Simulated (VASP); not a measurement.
# Run report: CdSe, optical-spectrum calculation (part 2 of 3)

The same run, continued: CdSe (Fm-3m, 2 atoms in the cell); Kohn-Sham DFT of a periodic cell, revTPSS with D4, VASP PAW PBE potentials, recommended, no spin polarisation (VASP 6.6.1); cutoff 520 eV, 8×8×8 k-mesh, Gaussian smearing of 0.05 eV. The structure derives from a Materials Project entry.

Geometry of the input (Å; fractional positions):
```
0.0000  2.8740  2.8740
2.8740  0.0000  2.8740
2.8740  2.8740  0.0000
Cd 0.0000  0.0000  0.0000
Se 0.5000  0.5000  0.5000
```

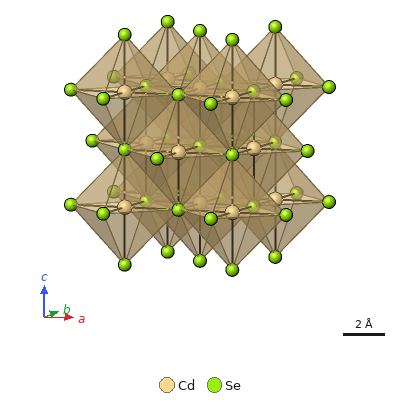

**Figure 1.** The input geometry (polyhedral view of the cell 4 times as large as that of the calculation, set on its symmetry axes, seen slightly off an axis; polyhedra are completed across the faces of the cell).

Parts of OUTCAR, continued
```
  FORCE on cell =-STRESS in cart. coord.  units (eV):
  Direction    XX          YY          ZZ          XY          YZ          ZX
  --------------------------------------------------------------------------------------
  -------------------------------------------------------------------------------------
  Total      -1.47200    -1.47200    -1.47200    -0.00000     0.00000    -0.00000
  in kB     -49.67597   -49.67597   -49.67597    -0.00000     0.00000    -0.00000
  external pressure =      -49.68 kB  Pullay stress =        0.00 kB

 VOLUME and BASIS-vectors are now :
 -----------------------------------------------------------------------------
  energy-cutoff  :      520.00
  volume of cell :       47.48
      direct lattice vectors                 reciprocal lattice vectors
     0.000000000  2.873958000  2.873958000    -0.173976098  0.173976098  0.173976098
     2.873958000  0.000000000  2.873958000     0.173976098 -0.173976098  0.173976098
     2.873958000  2.873958000  0.000000000     0.173976098  0.173976098 -0.173976098

 POSITION                                       TOTAL-FORCE (eV/Angst)
 -----------------------------------------------------------------------------------
      0.00000      0.00000      0.00000         0.000000      0.000000      0.000000
      2.87396      2.87396      2.87396         0.000000      0.000000      0.000000
 -----------------------------------------------------------------------------------
    total drift:                               -0.000000      0.000000     -0.000000

  FREE ENERGIE OF THE ION-ELECTRON SYSTEM (eV)
  ---------------------------------------------------
  free  energy   TOTEN  =        17.8906505163 eV

  energy  without entropy=       17.8913532951  energy(sigma->0) =       17.89100191

 electrical conductivity sigma (Mega S m-1) (frequency dependency in vasprun.xml)
  --------------------------------------------------------------------------------------
       0.000       0.000       0.000
       0.000       0.000      -0.000
       0.000      -0.000       0.000

  frequency dependent IMAGINARY DIELECTRIC FUNCTION (independent particle, no local field effects) density-density
     E(ev)      X         Y         Z        XY        YZ        ZX
  --------------------------------------------------------------------------------------------------------------
     0.00000     0.00000     0.00000     0.00000     0.00000     0.00000     0.00000
     0.67000     2.39583     2.39583     2.39583     0.00000     0.00000    -0.00000
     1.33999     0.83266     0.83266     0.83266     0.00000     0.00000     0.00000
     2.00999     3.74955     3.74955     3.74955    -0.00000     0.00000     0.00000
     2.67999     5.83764     5.83764     5.83764     0.00000     0.00000    -0.00000
     3.34998    20.98984    20.98984    20.98984    -0.00000     0.00000    -0.00000
     4.01998    23.35248    23.35248    23.35248    -0.00000    -0.00000    -0.00000
     4.68998     5.25859     5.25859     5.25859     0.00000     0.00000    -0.00000
     5.35997     9.98046     9.98046     9.98046     0.00000     0.00000     0.00000
     6.02997     6.02938     6.02938     6.02938     0.00000     0.00000     0.00000
     6.69997     2.69999     2.69999     2.69999     0.00000     0.00000     0.00000
     7.36996     5.10175     5.10175     5.10175    -0.00000    -0.00000    -0.00000
     8.03996     4.60449     4.60449     4.60449     0.00000     0.00000    -0.00000
     8.70996     2.66744     2.66744     2.66744     0.00000     0.00000    -0.00000
     9.37996     2.12228     2.12228     2.12228    -0.00000     0.00000     0.00000
    10.04995     2.92056     2.92056     2.92056     0.00000     0.00000    -0.00000
    10.71995     1.12207     1.12207     1.12207     0.00000     0.00000     0.00000
    11.38995     0.96022     0.96022     0.96022     0.00000    -0.00000     0.00000
    12.05994     0.93390     0.93390     0.93390     0.00000     0.00000     0.00000
    12.72994     0.87074     0.87074     0.87074    -0.00000     0.00000     0.00000
    13.39994     0.81242     0.81242     0.81242     0.00000    -0.00000     0.00000
    14.06993     0.83209     0.83209     0.83209    -0.00000     0.00000    -0.00000
    14.73993     1.22921     1.22921     1.22921    -0.00000     0.00000    -0.00000
    15.40993     0.82222     0.82222     0.82222    -0.00000    -0.00000     0.00000
    16.07992     0.61015     0.61015     0.61015     0.00000     0.00000     0.00000
    16.74992     0.61032     0.61032     0.61032    -0.00000    -0.00000     0.00000
    17.41992     0.52827     0.52827     0.52827    -0.00000    -0.00000     0.00000
    18.08991     0.48260     0.48260     0.48260    -0.00000    -0.00000     0.00000
    18.75991     0.59196     0.59196     0.59196    -0.00000     0.00000    -0.00000
    19.42991     0.41574     0.41574     0.41574    -0.00000    -0.00000    -0.00000
    20.09990     0.25684     0.25684     0.25684    -0.00000     0.00000    -0.00000
    20.76990     0.34509     0.34509     0.34509    -0.00000    -0.00000     0.00000
    21.43990     0.54577     0.54577     0.54577     0.00000    -0.00000     0.00000
    22.10989     0.47286     0.47286     0.47286     0.00000     0.00000     0.00000
    22.77989     0.33830     0.33830     0.33830     0.00000     0.00000     0.00000
    23.44989     0.34575     0.34575     0.34575     0.00000    -0.00000     0.00000
    24.11989     0.30812     0.30812     0.30812     0.00000    -0.00000     0.00000
    24.78988     0.25061     0.25061     0.25061    -0.00000     0.00000    -0.00000
    25.45988     0.32782     0.32782     0.32782    -0.00000     0.00000    -0.00000
    26.12988     0.27487     0.27487     0.27487    -0.00000    -0.00000    -0.00000
    26.79987     0.30866     0.30866     0.30866     0.00000     0.00000     0.00000
    27.46987     0.20798     0.20798     0.20798     0.00000     0.00000    -0.00000
    28.13987     0.30923     0.30923     0.30923     0.00000     0.00000    -0.00000
    28.80986     0.26261     0.26261     0.26261    -0.00000    -0.00000     0.00000
    29.47986     0.22793     0.22793     0.22793     0.00000     0.00000     0.00000
    30.14986     0.25352     0.25352     0.25352    -0.00000    -0.00000    -0.00000
    30.81985     0.28939     0.28939     0.28939    -0.00000     0.00000     0.00000
    31.48985     0.26232     0.26232     0.26232     0.00000     0.00000    -0.00000
    32.15985     0.14209     0.14209     0.14209     0.00000     0.00000    -0.00000
    32.82984     0.20855     0.20855     0.20855    -0.00000    -0.00000     0.00000
    33.49984     0.18196     0.18196     0.18196     0.00000     0.00000     0.00000
    34.16984     0.28374     0.28374     0.28374    -0.00000    -0.00000     0.00000
    34.83983     0.20699     0.20699     0.20699    -0.00000     0.00000     0.00000
    35.50983     0.22813     0.22813     0.22813     0.00000     0.00000     0.00000
    36.17983     0.24589     0.24589     0.24589     0.00000     0.00000     0.00000
    36.84982     0.24192     0.24192     0.24192     0.00000     0.00000    -0.00000
    37.51982     0.28712     0.28712     0.28712     0.00000    -0.00000    -0.00000
    38.18982     0.17837     0.17837     0.17837     0.00000     0.00000     0.00000
    38.85981     0.36980     0.36980     0.36980    -0.00000    -0.00000    -0.00000
    39.52981     0.30867     0.30867     0.30867     0.00000    -0.00000     0.00000
    40.19981     0.08679     0.08679     0.08679     0.00000     0.00000     0.00000
    40.86981     0.19039     0.19039     0.19039     0.00000     0.00000    -0.00000
    41.53980     0.19669     0.19669     0.19669     0.00000     0.00000     0.00000
    42.20980     0.16625     0.16625     0.16625    -0.00000     0.00000    -0.00000
    42.87980     0.18468     0.18468     0.18468     0.00000     0.00000    -0.00000
    43.54979     0.16277     0.16277     0.16277     0.00000     0.00000    -0.00000
    44.21979     0.12934     0.12934     0.12934     0.00000     0.00000    -0.00000
    44.88979     0.12683     0.12683     0.12683     0.00000    -0.00000     0.00000
    45.55978     0.18542     0.18542     0.18542     0.00000    -0.00000     0.00000
    46.22978     0.22069     0.22069     0.22069    -0.00000    -0.00000    -0.00000
    46.89978     0.14362     0.14362     0.14362     0.00000     0.00000     0.00000
    47.56977     0.11370     0.11370     0.11370     0.00000    -0.00000     0.00000
    48.23977     0.03585     0.03585     0.03585     0.00000    -0.00000    -0.00000
    48.90977     0.02034     0.02034     0.02034    -0.00000    -0.00000    -0.00000
    49.57976     0.00751     0.00751     0.00751    -0.00000    -0.00000     0.00000
    50.24976     0.00482     0.00482     0.00482    -0.00000     0.00000    -0.00000
    50.91976     0.00451     0.00451     0.00451    -0.00000     0.00000    -0.00000
    51.58975     0.00288     0.00288     0.00288    -0.00000     0.00000    -0.00000
    52.25975     0.00265     0.00265     0.00265     0.00000     0.00000    -0.00000
    52.92975     0.00172     0.00172     0.00172    -0.00000     0.00000    -0.00000
    53.59974     0.00131     0.00131     0.00131    -0.00000     0.00000    -0.00000
    54.26974     0.00116     0.00116     0.00116    -0.00000     0.00000    -0.00000
    54.93974     0.00105     0.00105     0.00105    -0.00000     0.00000    -0.00000
    55.60974     0.00096     0.00096     0.00096    -0.00000     0.00000    -0.00000
    56.27973     0.00088     0.00088     0.00088    -0.00000     0.00000    -0.00000
    56.94973     0.00082     0.00082     0.00082    -0.00000     0.00000    -0.00000
    57.61973     0.00076     0.00076     0.00076    -0.00000     0.00000    -0.00000
    58.28972     0.00071     0.00071     0.00071    -0.00000     0.00000    -0.00000
    58.95972     0.00067     0.00067     0.00067    -0.00000     0.00000    -0.00000
    59.62972     0.00063     0.00063     0.00063    -0.00000     0.00000    -0.00000
    60.29971     0.00060     0.00060     0.00060    -0.00000     0.00000    -0.00000
    60.96971     0.00057     0.00057     0.00057    -0.00000     0.00000    -0.00000
    61.63971     0.00054     0.00054     0.00054    -0.00000     0.00000    -0.00000
    62.30970     0.00051     0.00051     0.00051    -0.00000     0.00000    -0.00000
    62.97970     0.00048     0.00048     0.00048    -0.00000     0.00000    -0.00000
    63.64970     0.00046     0.00046     0.00046    -0.00000     0.00000    -0.00000
    64.31969     0.00044     0.00044     0.00044    -0.00000     0.00000    -0.00000
    64.98969     0.00042     0.00042     0.00042    -0.00000     0.00000    -0.00000
    65.65969     0.00040     0.00040     0.00040    -0.00000     0.00000    -0.00000
    66.32968     0.00039     0.00039     0.00039    -0.00000     0.00000    -0.00000

  frequency dependent      REAL DIELECTRIC FUNCTION (independent particle, no local field effects) density-density
     E(ev)        X           Y           Z          XY          YZ          ZX
  --------------------------------------------------------------------------------------------------------------
     0.00000    13.46546    13.46546    13.46546     0.00000     0.00000    -0.00000
     0.67000    16.43589    16.43589    16.43589     0.00000     0.00000    -0.00000
     1.33999    11.23153    11.23153    11.23153     0.00000     0.00000    -0.00000
     2.00999    18.36223    18.36223    18.36223     0.00000     0.00000    -0.00000
     2.67999    11.70871    11.70871    11.70871    -0.00000    -0.00000    -0.00000
     3.34998    10.58470    10.58470    10.58470    -0.00000     0.00000    -0.00000
     4.01998    -4.51697    -4.51697    -4.51697    -0.00000    -0.00000    -0.00000
     4.68998    -4.68190    -4.68190    -4.68190     0.00000    -0.00000     0.00000
     5.35997    -0.03093    -0.03093    -0.03093    -0.00000    -0.00000     0.00000
     6.02997    -4.01399    -4.01399    -4.01399     0.00000    -0.00000    -0.00000
     6.69997    -1.16499    -1.16499    -1.16499    -0.00000    -0.00000     0.00000
     7.36996     1.81297     1.81297     1.81297    -0.00000    -0.00000    -0.00000
     8.03996    -1.10921    -1.10921    -1.10921    -0.00000    -0.00000     0.00000
     8.70996    -1.05392    -1.05392    -1.05392     0.00000     0.00000    -0.00000
     9.37996    -1.97607    -1.97607    -1.97607     0.00000    -0.00000     0.00000
    10.04995    -1.71650    -1.71650    -1.71650    -0.00000    -0.00000     0.00000
    10.71995    -1.06512    -1.06512    -1.06512    -0.00000    -0.00000     0.00000
    11.38995    -0.90792    -0.90792    -0.90792    -0.00000    -0.00000     0.00000
    12.05994    -0.30848    -0.30848    -0.30848    -0.00000    -0.00000     0.00000
    12.72994    -0.34644    -0.34644    -0.34644    -0.00000    -0.00000     0.00000
    13.39994     0.00306     0.00306     0.00306    -0.00000    -0.00000     0.00000
    14.06993     0.04636     0.04636     0.04636    -0.00000    -0.00000    -0.00000
    14.73993     0.01853     0.01853     0.01853     0.00000    -0.00000     0.00000
    15.40993    -0.21894    -0.21894    -0.21894     0.00000    -0.00000     0.00000
    16.07992     0.12329     0.12329     0.12329    -0.00000    -0.00000     0.00000
    16.74992     0.07936     0.07936     0.07936    -0.00000    -0.00000     0.00000
    17.41992     0.27637     0.27637     0.27637    -0.00000    -0.00000     0.00000
    18.08991     0.22877     0.22877     0.22877    -0.00000    -0.00000     0.00000
    18.75991     0.25118     0.25118     0.25118     0.00000    -0.00000     0.00000
    19.42991     0.26783     0.26783     0.26783     0.00000    -0.00000     0.00000
    20.09990     0.43696     0.43696     0.43696    -0.00000    -0.00000     0.00000
    20.76990     0.46741     0.46741     0.46741     0.00000    -0.00000     0.00000
    21.43990     0.53031     0.53031     0.53031     0.00000    -0.00000     0.00000
    22.10989     0.42874     0.42874     0.42874    -0.00000    -0.00000     0.00000
    22.77989     0.47784     0.47784     0.47784     0.00000    -0.00000     0.00000
    23.44989     0.56252     0.56252     0.56252    -0.00000    -0.00000     0.00000
    24.11989     0.50296     0.50296     0.50296    -0.00000    -0.00000     0.00000
    24.78988     0.55944     0.55944     0.55944    -0.00000    -0.00000    -0.00000
    25.45988     0.70005     0.70005     0.70005     0.00000    -0.00000     0.00000
    26.12988     0.60552     0.60552     0.60552     0.00000    -0.00000     0.00000
    26.79987     0.58996     0.58996     0.58996    -0.00000    -0.00000     0.00000
    27.46987     0.67790     0.67790     0.67790    -0.00000    -0.00000     0.00000
    28.13987     0.64969     0.64969     0.64969    -0.00000    -0.00000     0.00000
    28.80986     0.68409     0.68409     0.68409    -0.00000    -0.00000     0.00000
    29.47986     0.67631     0.67631     0.67631    -0.00000    -0.00000     0.00000
    30.14986     0.66995     0.66995     0.66995     0.00000     0.00000     0.00000
    30.81985     0.75580     0.75580     0.75580     0.00000    -0.00000     0.00000
    31.48985     0.67841     0.67841     0.67841    -0.00000     0.00000     0.00000
    32.15985     0.66028     0.66028     0.66028    -0.00000    -0.00000     0.00000
    32.82984     0.79959     0.79959     0.79959    -0.00000    -0.00000     0.00000
    33.49984     0.81920     0.81920     0.81920    -0.00000    -0.00000     0.00000
    34.16984     0.69234     0.69234     0.69234    -0.00000    -0.00000    -0.00000
    34.83983     0.74053     0.74053     0.74053    -0.00000    -0.00000     0.00000
    35.50983     0.79657     0.79657     0.79657    -0.00000    -0.00000     0.00000
    36.17983     0.77074     0.77074     0.77074     0.00000    -0.00000    -0.00000
    36.84982     0.73086     0.73086     0.73086    -0.00000    -0.00000    -0.00000
    37.51982     0.75673     0.75673     0.75673     0.00000    -0.00000     0.00000
    38.18982     0.82363     0.82363     0.82363     0.00000    -0.00000     0.00000
    38.85981     0.77970     0.77970     0.77970    -0.00000    -0.00000     0.00000
    39.52981     0.61186     0.61186     0.61186     0.00000     0.00000     0.00000
    40.19981     0.71467     0.71467     0.71467     0.00000     0.00000     0.00000
    40.86981     0.74946     0.74946     0.74946     0.00000    -0.00000     0.00000
    41.53980     0.67208     0.67208     0.67208    -0.00000    -0.00000    -0.00000
    42.20980     0.72166     0.72166     0.72166     0.00000    -0.00000    -0.00000
    42.87980     0.71225     0.71225     0.71225    -0.00000    -0.00000     0.00000
    43.54979     0.71215     0.71215     0.71215     0.00000    -0.00000    -0.00000
    44.21979     0.75295     0.75295     0.75295    -0.00000    -0.00000     0.00000
    44.88979     0.75993     0.75993     0.75993    -0.00000    -0.00000     0.00000
    45.55978     0.77187     0.77187     0.77187    -0.00000    -0.00000     0.00000
    46.22978     0.69001     0.69001     0.69001    -0.00000    -0.00000     0.00000
    46.89978     0.68636     0.68636     0.68636     0.00000    -0.00000     0.00000
    47.56977     0.66903     0.66903     0.66903     0.00000    -0.00000     0.00000
    48.23977     0.65593     0.65593     0.65593    -0.00000    -0.00000    -0.00000
    48.90977     0.68502     0.68502     0.68502    -0.00000    -0.00000     0.00000
    49.57976     0.72511     0.72511     0.72511    -0.00000    -0.00000     0.00000
    50.24976     0.74908     0.74908     0.74908    -0.00000    -0.00000     0.00000
    50.91976     0.76173     0.76173     0.76173    -0.00000    -0.00000     0.00000
    51.58975     0.77728     0.77728     0.77728    -0.00000    -0.00000     0.00000
    52.25975     0.78895     0.78895     0.78895    -0.00000    -0.00000     0.00000
    52.92975     0.79963     0.79963     0.79963    -0.00000    -0.00000     0.00000
    53.59974     0.80858     0.80858     0.80858    -0.00000    -0.00000     0.00000
    54.26974     0.81679     0.81679     0.81679    -0.00000    -0.00000     0.00000
    54.93974     0.82416     0.82416     0.82416    -0.00000    -0.00000     0.00000
    55.60974     0.83086     0.83086     0.83086    -0.00000    -0.00000     0.00000
    56.27973     0.83702     0.83702     0.83702    -0.00000    -0.00000     0.00000
    56.94973     0.84272     0.84272     0.84272    -0.00000    -0.00000     0.00000
    57.61973     0.84802     0.84802     0.84802    -0.00000    -0.00000     0.00000
    58.28972     0.85297     0.85297     0.85297    -0.00000    -0.00000     0.00000
    58.95972     0.85761     0.85761     0.85761    -0.00000    -0.00000     0.00000
    59.62972     0.86197     0.86197     0.86197    -0.00000    -0.00000     0.00000
    60.29971     0.86609     0.86609     0.86609    -0.00000    -0.00000     0.00000
    60.96971     0.86998     0.86998     0.86998    -0.00000    -0.00000     0.00000
    61.63971     0.87367     0.87367     0.87367    -0.00000    -0.00000     0.00000
    62.30970     0.87717     0.87717     0.87717    -0.00000    -0.00000     0.00000
    62.97970     0.88050     0.88050     0.88050    -0.00000    -0.00000     0.00000
    63.64970     0.88367     0.88367     0.88367    -0.00000    -0.00000     0.00000
    64.31969     0.88670     0.88670     0.88670    -0.00000    -0.00000     0.00000
    64.98969     0.88959     0.88959     0.88959    -0.00000    -0.00000     0.00000
    65.65969     0.89236     0.89236     0.89236    -0.00000    -0.00000     0.00000
    66.32968     0.89501     0.89501     0.89501    -0.00000    -0.00000     0.00000
```

Run time: the VASP run behind this (2 atoms in its input) took 6.4 min (wall time) on one MPI rank of Intel Xeon Platinum 8488C (Sapphire Rapids). The command was `mpirun -np 1 vasp_std > vasp.out`. The host was shared with other jobs.
